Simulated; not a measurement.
Consider SnO$_{2}$.

Input

```
crystal:
  lattice:
    - [5.175256, 0.0, 0.0]
    - [0.0, 5.175256, 0.0]
    - [0.0, 0.0, 5.175256]
  atoms:
    - { symbol: Sn, position: [0.0, 0.0, 0.0] }
    - { symbol: Sn, position: [0.5, 0.0, 0.5] }
    - { symbol: Sn, position: [0.5, 0.5, 0.0] }
    - { symbol: Sn, position: [0.0, 0.5, 0.5] }
    - { symbol: O, position: [0.661098, 0.838902, 0.161098] }
    - { symbol: O, position: [0.838902, 0.161098, 0.661098] }
    - { symbol: O, position: [0.161098, 0.661098, 0.838902] }
    - { symbol: O, position: [0.338902, 0.338902, 0.338902] }
    - { symbol: O, position: [0.661098, 0.661098, 0.661098] }
    - { symbol: O, position: [0.838902, 0.338902, 0.161098] }
    - { symbol: O, position: [0.161098, 0.838902, 0.338902] }
    - { symbol: O, position: [0.338902, 0.161098, 0.838902] }
hamiltonian:
  xc: pbe
  pseudopotentials: { kind: paw }
kpoints:
  mp_grid: { grid: [5, 5, 5] }
scf:
  occupations: { method: fermi_dirac, width: 0.05 }
output:
  forces: true
  stress: true
  eigenvalues: true
  write_density: true
  write_potential: true
  elf: true
  volumetric_format: npy
relax:
  f_tol: 0.01
  max_steps: 40
  cell: { stress_tol: 0.05 }
```

Command:

```sh
dft run input.yaml --threads 4 --pin off --max-ram 11264MiB --backend cpu --events-out ev --progress --plain --runs-dir out
```

Below, planes, directions and counts refer to the conventional cell (a = 5.17 Å, b = 5.17 Å, c = 5.17 Å, α = 90.00°, β = 90.00°, γ = 90.00°).

The fields are those of the run's last geometry, not of the input's.

Space group Pa-3; a cell that goes back to a database of computed crystals (as listed there, or changed since), not necessarily the ambient phase.

Computed with Kohn-Sham DFT of a periodic cell, PBE, built-in PAW.

What will maps of the valence pseudo-density and electron localisation function show?

Answer. Sn–O (2.11 Å): ρ is about 0.6 e/Å³ halfway; the ELF peaks at about 0.80 in the valence shell of O, 0.6 Å from its nucleus, and is about 0.25 at the midpoint; no localised pair shows between them.

Metal or insulator at this level of theory?

Answer. It is gapped, with a Kohn–Sham gap of 0.60 eV on the k-point mesh, an upper bound to the gap of this method.

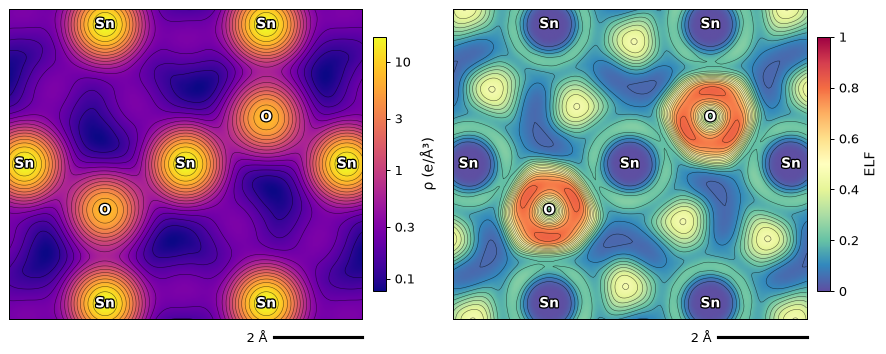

Computed valence pseudo-density and electron localisation function on the (111) plane of the conventional cell, in this order. 

In a PAW calculation such maps are meaningful between the atoms, not at the nuclei.

Timing: a run of the PBE cell relaxation behind this (12 atoms in its input) took 7.6 s of wall time on 4 threads of Arm Neoverse V1, with a peak memory of 0.56 GiB. The host was shared, so the time is rough. The program was a development build.
